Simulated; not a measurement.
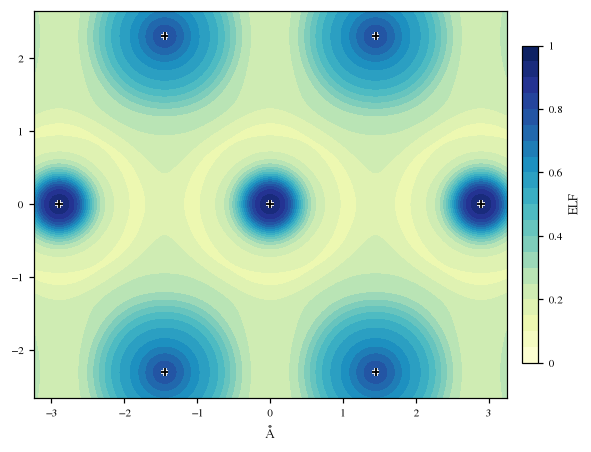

The ELF on a plane through atoms (crosses mark nuclei in the plane).

Level of theory: DFT PBE, scalar-relativistic, plane waves, PAW.

Candidates:
A. Ta₂C, a = 3.12 Å, b = 3.12 Å, c = 4.96 Å, α = 90.00°, β = 90.00°, γ = 120.00°. Space group P-3m1.
B. CuAu, a = 2.89 Å, b = 2.89 Å, c = 3.59 Å, α = 90.00°, β = 90.00°, γ = 90.00°. Space group P4/mmm; computed without spin polarisation.

Which system is this?

Candidate B: CuAu on the (101) plane of the conventional cell, which holds Cu and Au. Cu–Au (2.72 Å): the ELF is about 0.25 at the midpoint: no shared electron pair shows on this line. Cu–Cu (2.89 Å): the ELF is about 0.20 at the midpoint: no localised pair shows between them.

Run times: of two timed runs behind this (inputs of 2 to 3 atoms), the shorter took 21 s of wall time and the longer 44 s, on one thread of AMD EPYC 9R45 (Zen 5), where recorded. Some hosts were shared with other jobs. The program was a development build.
